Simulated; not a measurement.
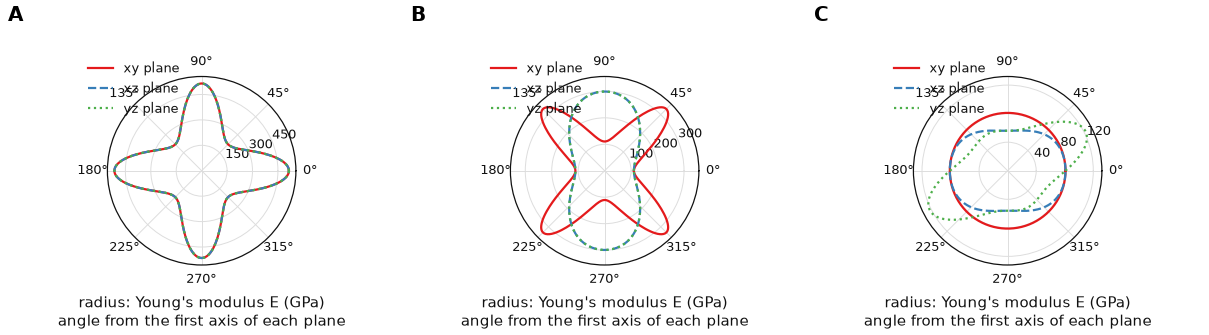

Each panel shows the Young's modulus as a function of direction in the xy, xz and yz planes for one of these solids: SnO₂, P4_2/mnm (No. 136), 12.2 Å³/atom, ions relaxed; Te₂Pd, P-3m1 (No. 164), 23.9 Å³/atom, ions relaxed; ZrO₂, Fm-3m (No. 225), 10.8 Å³/atom, ions relaxed.

Computed with an electronic-structure code: elastic stress-strain coefficients at zero temperature from small strains of the given cell, Voigt order xx yy zz yz xz xy, Cartesian axes of the cell vectors; plane waves with PAW datasets, Γ-centred k mesh. Level: PBEsol, no spin polarisation.

Question: Which panel belongs to which solid?

Answer: A is ZrO₂ (E along x, y, z: 515, 515, 515 GPa); B is SnO₂ (E along x, y, z: 111, 111, 299 GPa); C is Te₂Pd (E along x, y, z: 81.1, 81.1, 56 GPa).

For Te₂Pd, limits of the calculation: metal sensitive to the k mesh.

Timing: 3 timed runs behind this (PBEsol elastic-constant; inputs of 3 to 6 atoms) needed 22 s to 13 min of wall time each, on 1 to 2 threads of Arm Neoverse V1 or Arm Neoverse V2. The hosts were shared with other jobs. The program was a development build.
